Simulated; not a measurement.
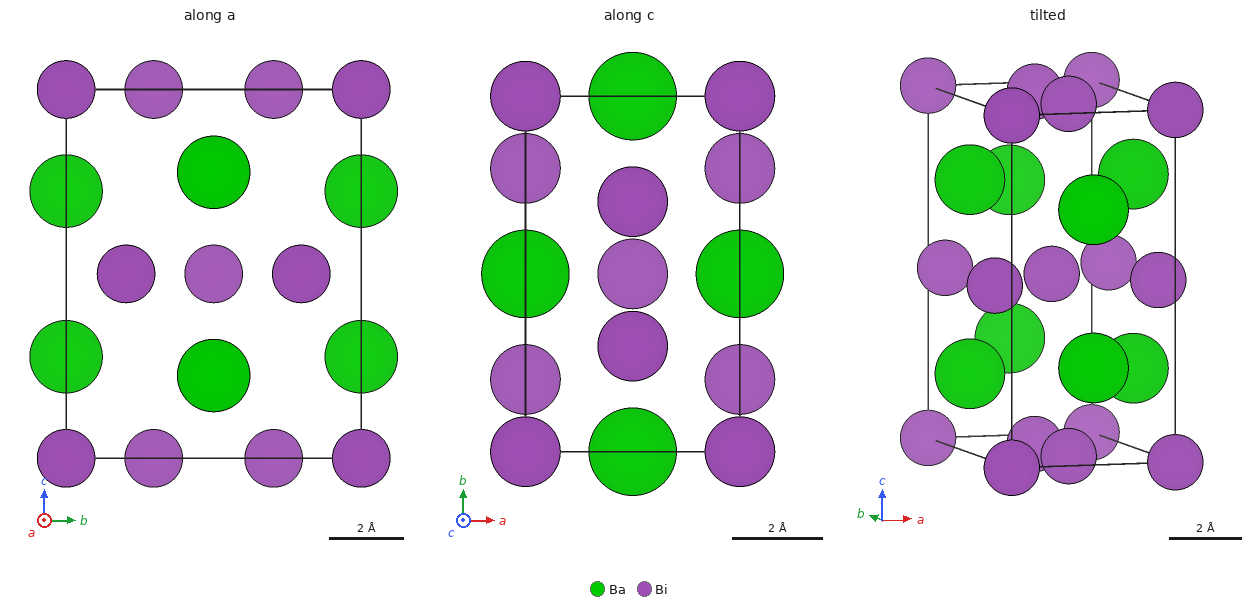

The image is a spheres-only drawing of a crystal, viewed along the a axis, along the c axis and slightly off an axis. Thin lines show the conventional unit cell, with boundary atoms drawn in all their periodic places.

Read off the composition.

Ba2Bi3. The cell holds 4 Ba, 6 Bi, counting shared atoms by their share.

Give the crystal system and centring.

Body-centred orthorhombic.

Which of the 230 space groups is it?

Immm (No. 71), with Ba on 4j, Bi on 2a and Bi on 4h.

The model was built from a measured structure from the Crystallography Open Database. Earlier steps of the study may have refined or changed the cell and positions. It was run through an electronic-structure code as a DFT input.

Timing: a run of the PBE single point behind this (5 atoms in its input) needed 23 s (wall time) on one thread of Intel Xeon at 2.5 GHz (Skylake/Cascade Lake), with a peak memory of 0.5 GiB. The host was shared, and the program was a development build.
